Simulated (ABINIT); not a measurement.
In: single-point calculation

The run: single-point calculation of In (P6₃/mmc, 2 atoms in the cell). Method and program: Kohn-Sham DFT of a periodic cell, PBE, PseudoDojo NC SR PBE v0.5 standard, no spin polarisation (ABINIT 10.8.3).

The structure derives from a Materials Project entry.

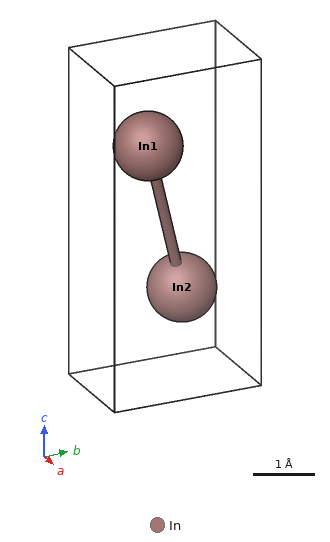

Fig. 1: The structure (ball-and-stick view of the cell of the calculation, seen slightly off an axis; atoms are numbered from 1 in the order of the input). An atom can appear more than once, as a periodic image. Near neighbours in the periodic cell (some may lie outside the picture): In has 12 In at 3.34 to 3.36 Å.

Input file:
```
# Pseudopotentials
pp_dirpath "./"
pseudos "In.upf"

# Structure
acell 6.3031527308 6.3031527309 10.4107713002
rprim
     1.0000000000     0.0000000000     0.0000000000
    -0.5000000000     0.8660254038     0.0000000000
     0.0000000000     0.0000000000     1.0000000000
ntypat 1
znucl 49
natom 2
typat 1 1
xred
     0.6666666667     0.3333333333     0.7500000000
     0.3333333333     0.6666666667     0.2500000000

# Plane-wave basis
ecut 952.398519 eV

# k points
kptopt 1
ngkpt 9 9 5
nshiftk 1
shiftk 0.0 0.0 0.0

# Exchange and correlation
ixc 11

# Bands and occupations
nband 17
occopt 3
tsmear 0.00183747

# SCF cycle
nstep 100
tolvrs 1.0e-10

# Output
iomode 3
prtwf 0
prtden 0
prteig 0
prtebands 0
enunit 1
```

Run on 1 thread of Arm Neoverse V1, 24 GiB of memory available, shared host.

Launched with:
```bash
abinit run.abi > log 2>&1
```

Log:
```
.Version 10.8.3 of ABINIT
 Symmetries : space group P6_3/m m c (#194); Bravais hP (primitive hexag.)
================================================================================
 Values of the parameters that define the memory need of the present run
     intxc =       0    ionmov =       0      iscf =       7    lmnmax =       6
     lnmax =       6     mgfft =      60  mpssoang =       3    mqgrid =    3001
     natom =       2  nloc_mem =       1    nspden =       1   nspinor =       1
    nsppol =       1      nsym =      24    n1xccc =    2501    ntypat =       1
    occopt =       3   xclevel =       2
       mpw =        3592          nfft =       77760          nkpt =          36
================================================================================
================================================================================

--------------------------------------------------------------------------------
------------- Echo of variables that govern the present computation ------------
--------------------------------------------------------------------------------
 -outvars: echo values of preprocessed input variables --------
            acell      6.3031527308E+00  6.3031527309E+00  1.0410771300E+01 Bohr
              amu      1.14820000E+02
             ecut      3.50000000E+01 Hartree
           enunit           1
              ixc          11
         kptrlatt        9    0    0      0    9    0      0    0    5
          kptrlen      5.20538565E+01
            natom           2
            nband          17
            ngfft          36      36      60
             nkpt          36
            nstep         100
             nsym          24
           ntypat           1
           occopt           3
           prtden           0
        prtebands           0
           prteig           0
            prtwf           0
            rprim      1.0000000000E+00  0.0000000000E+00  0.0000000000E+00
                      -5.0000000000E-01  8.6602540380E-01  0.0000000000E+00
                       0.0000000000E+00  0.0000000000E+00  1.0000000000E+00
          spgroup         194
           tolvrs      1.00000000E-10
           tsmear      1.83747000E-03 Hartree
            typat      1  1
           xangst      1.6677423898E+00  9.6287151776E-01  4.1318571872E+00
                      -1.7639282173E-11  1.9257430355E+00  1.3772857291E+00
            xcart      3.1515763654E+00  1.8195634630E+00  7.8080784752E+00
                      -3.3333412365E-11  3.6391269260E+00  2.6026928251E+00
             xred      6.6666666667E-01  3.3333333333E-01  7.5000000000E-01
                       3.3333333333E-01  6.6666666667E-01  2.5000000000E-01
            znucl       49.00000

================================================================================

 chkinp: Checking input parameters for consistency.

================================================================================
== DATASET  1 ==================================================================

--- !DatasetInfo
iteration_state: {dtset: 1, }
dimensions: {natom: 2, nkpt: 36, mband: 17, nsppol: 1, nspinor: 1, nspden: 1, mpw: 3592, }
cutoff_energies: {ecut:  35.0, pawecutdg:  -1.0, }
electrons: {nelect:   2.60000000E+01, charge:   0.00000000E+00, occopt:   3.00000000E+00, tsmear:   1.83747000E-03, }
meta: {optdriver: 0, ionmov: 0, optcell: 0, iscf: 7, paral_kgb: 0, }
...

 Exchange-correlation functional for the present dataset will be:
  GGA: Perdew-Burke-Ernzerhof functional - ixc=11
  J.P.Perdew, K.Burke, M.Ernzerhof, PRL 77, 3865 (1996)

 Real(R)+Recip(G) space primitive vectors, cartesian coordinates (Bohr,Bohr^-1):
 R(1)=  6.3031527  0.0000000  0.0000000  G(1)=  0.1586508  0.0915971  0.0000000
 R(2)= -3.1515764  5.4586904  0.0000000  G(2)=  0.0000000  0.1831941  0.0000000
 R(3)=  0.0000000  0.0000000 10.4107713  G(3)=  0.0000000  0.0000000  0.0960544
 Unit cell volume ucvol=  3.5820298E+02 bohr^3
 Angles (23,13,12)=  9.00000000E+01  9.00000000E+01  1.20000000E+02 degrees

 getcut: wavevector=  0.0000  0.0000  0.0000  ngfft=  36  36  60
         ecut(hartree)=     35.000   => boxcut(ratio)=   2.14460

--- Pseudopotential description ------------------------------------------------
- pspini: atom type   1  psp file is ./In.upf
12 -101130 2 -1 1964                          pspcod,pspxc,lmax,lloc,mmax
     nproj     2     2     2

   1.31699103E+03                                ecore*ucvol(ha*bohr**3)
--------------------------------------------------------------------------------

================================================================================

--- !BeginCycle
iteration_state: {dtset: 1, }
solver: {iscf: 7, nstep: 100, nline: 4, wfoptalg: 0, }
tolerances: {tolvrs: 1.00E-10, }
...

     iter   Etot(hartree)      deltaE(h)  residm     vres2
 ETOT  1  -131.81502230739    -1.318E+02 9.107E-01 1.224E+02
 ETOT  2  -132.87191203993    -1.057E+00 2.908E-02 1.346E+02
 ETOT  3  -132.89994340343    -2.803E-02 1.911E-02 1.522E+01
 ETOT  4  -132.90308141047    -3.138E-03 3.924E-03 1.182E+00
 ETOT  5  -132.90333367524    -2.523E-04 1.323E-03 3.513E-02
 ETOT  6  -132.90334198474    -8.310E-06 6.841E-04 1.305E-04
 ETOT  7  -132.90334201855    -3.381E-08 1.850E-04 1.853E-05
 ETOT  8  -132.90334202315    -4.596E-09 1.663E-04 1.288E-06
 ETOT  9  -132.90334202339    -2.441E-10 1.667E-04 1.216E-07
 ETOT 10  -132.90334202342    -2.490E-11 1.320E-04 5.137E-11

 At SCF step   10       vres2   =  5.14E-11 < tolvrs=  1.00E-10 =>converged.

 Cartesian components of stress tensor (hartree/bohr^3)
  sigma(1 1)= -5.30684647E-05  sigma(3 2)=  0.00000000E+00
  sigma(2 2)= -5.30684654E-05  sigma(3 1)=  0.00000000E+00
  sigma(3 3)= -4.13200220E-05  sigma(2 1)=  9.35299785E-14

--- !ResultsGS
iteration_state: {dtset: 1, }
comment   : Summary of ground state results
lattice_vectors:
- [  6.3031527,   0.0000000,   0.0000000, ]
- [ -3.1515764,   5.4586904,   0.0000000, ]
- [  0.0000000,   0.0000000,  10.4107713, ]
lattice_lengths: [   6.30315,    6.30315,   10.41077, ]
lattice_angles: [ 90.000,  90.000, 120.000, ] # degrees, (23, 13, 12)
lattice_volume:   3.5820298E+02
convergence: {deltae: -2.490E-11, res2:  5.137E-11, residm:  1.320E-04, diffor: null, }
etotal    :  -1.32903342E+02
entropy   :   0.00000000E+00
fermie    :   2.40632221E-01
cartesian_stress_tensor: # hartree/bohr^3
- [ -5.30684647E-05,   9.35299785E-14,   0.00000000E+00, ]
- [  9.35299785E-14,  -5.30684654E-05,   0.00000000E+00, ]
- [  0.00000000E+00,   0.00000000E+00,  -4.13200220E-05, ]
pressure_GPa:   1.4461E+00
xred      :
- [  6.6667E-01,   3.3333E-01,   7.5000E-01, In]
- [  3.3333E-01,   6.6667E-01,   2.5000E-01, In]
cartesian_forces: # hartree/bohr
- [  2.13595112E-29,  -8.63234367E-29,  -0.00000000E+00, ]
- [ -2.13595112E-29,   8.63234367E-29,  -0.00000000E+00, ]
force_length_stats: {min:   8.89267363E-29, max:   8.89267363E-29, mean:   8.89267363E-29, }
...

 Integrated electronic density in atomic spheres:
 ------------------------------------------------
 Atom  Sphere_radius  Integrated_density
    1        2.00000          9.91398114
    2        2.00000          9.91398114
================================================================================

 ----iterations are completed or convergence reached----

 Mean square residual over all n,k,spin=   42.514E-08; max=  13.204E-05
 reduced coordinates (array xred) for    2 atoms
       0.666666666667      0.333333333333      0.750000000000
       0.333333333333      0.666666666667      0.250000000000
 rms dE/dt=  3.2978E-28; max dE/dt=  5.3853E-28; dE/dt below (all hartree)
    1      -0.000000000000      0.000000000000      0.000000000000
    2       0.000000000000     -0.000000000000      0.000000000000

 cartesian coordinates (angstrom) at end:
    1      1.66774238984995     0.96287151775649     4.13185718718853
    2     -0.00000000001764     1.92574303551298     1.37728572906284

 cartesian forces (hartree/bohr) at end:
    1      0.00000000000000    -0.00000000000000    -0.00000000000000
    2     -0.00000000000000     0.00000000000000    -0.00000000000000
 frms,max,avg= 5.1341875E-29 8.6323437E-29   0.000E+00  0.000E+00  0.000E+00 h/b

 cartesian forces (eV/Angstrom) at end:
    1      0.00000000000000    -0.00000000000000    -0.00000000000000
    2     -0.00000000000000     0.00000000000000    -0.00000000000000
 frms,max,avg= 2.6401054E-27 4.4389296E-27   0.000E+00  0.000E+00  0.000E+00 e/A
 length scales=  6.303152730800  6.303152730900 10.410771300200 bohr
              =  3.335484779718  3.335484779770  5.509142916251 angstroms
 Fermi (or HOMO) energy (eV) =   6.54794   Average Vxc (eV)= -10.49117
 Eigenvalues (   eV  ) for nkpt=  36  k points:
 kpt#   1, nband= 17, wtk=  0.00247, kpt=  0.0000  0.0000  0.0000 (reduced coord)
  -8.22128   -8.16700   -8.14068   -8.14068   -8.11429   -8.11429   -8.04193   -8.04193
  -7.86484   -7.86484   -2.96266    2.04594    3.13424   14.88221   14.88221   16.66710
  16.71285
 prteigrs : prtvol=0 or 1, do not print more k-points.

--- !EnergyTerms
iteration_state     : {dtset: 1, }
comment             : Components of total free energy in Hartree
kinetic             :  8.36303771506188E+01
hartree             :  2.77275141722565E+01
xc                  : -4.00695618822988E+01
Ewald energy        : -8.65905105060494E+01
psp_core            :  3.67666124098190E+00
local_psp           : -9.16933921622115E+01
non_local_psp       : -2.95839279559531E+01
internal            : -1.32902839942656E+02
'-kT*entropy'       : -5.02080763142648E-04
total_energy        : -1.32903342023419E+02
total_energy_eV     : -3.61648417318097E+03
band_energy         : -5.32546410967581E+00
...

 Cartesian components of stress tensor (hartree/bohr^3)
  sigma(1 1)= -5.30684647E-05  sigma(3 2)=  0.00000000E+00
  sigma(2 2)= -5.30684654E-05  sigma(3 1)=  0.00000000E+00
  sigma(3 3)= -4.13200220E-05  sigma(2 1)=  9.35299785E-14

-Cartesian components of stress tensor (GPa)         [Pressure=  1.4461E+00 GPa]
- sigma(1 1)= -1.56132814E+00  sigma(3 2)=  0.00000000E+00
- sigma(2 2)= -1.56132816E+00  sigma(3 1)=  0.00000000E+00
- sigma(3 3)= -1.21567702E+00  sigma(2 1)=  2.75174697E-09

== END DATASET(S) ==============================================================
================================================================================

 -outvars: echo values of variables after computation  --------
            acell      6.3031527308E+00  6.3031527309E+00  1.0410771300E+01 Bohr
           etotal     -1.3290334202E+02
            fcart      2.1359511170E-29 -8.6323436662E-29 -0.0000000000E+00
                      -2.1359511170E-29  8.6323436662E-29 -0.0000000000E+00
            rprim      1.0000000000E+00  0.0000000000E+00  0.0000000000E+00
                      -5.0000000000E-01  8.6602540380E-01  0.0000000000E+00
                       0.0000000000E+00  0.0000000000E+00  1.0000000000E+00
           strten     -5.3068464714E-05 -5.3068465405E-05 -4.1320021971E-05
                       0.0000000000E+00  0.0000000000E+00  9.3529978527E-14
           xangst      1.6677423898E+00  9.6287151776E-01  4.1318571872E+00
                      -1.7639282173E-11  1.9257430355E+00  1.3772857291E+00
             xred      6.6666666667E-01  3.3333333333E-01  7.5000000000E-01
                       3.3333333333E-01  6.6666666667E-01  2.5000000000E-01
 Calculation completed.
```

Results in brief:

| quantity | value |
| --- | --- |
| outcome | converged |
| space group (tolerance 0.01 Å) | P6₃/mmc (194) |
| electrons treated | 26 |
| free energy | −3616.4842 eV |
| Fermi energy | 6.548 eV |
| gap on the k-point mesh | none (metallic) |
| pressure | 1.45 GPa |
| largest force (length of the vector) | under 0.001 eV/Å |
| wall time | 66 s |
| peak memory | 0.1 GiB |
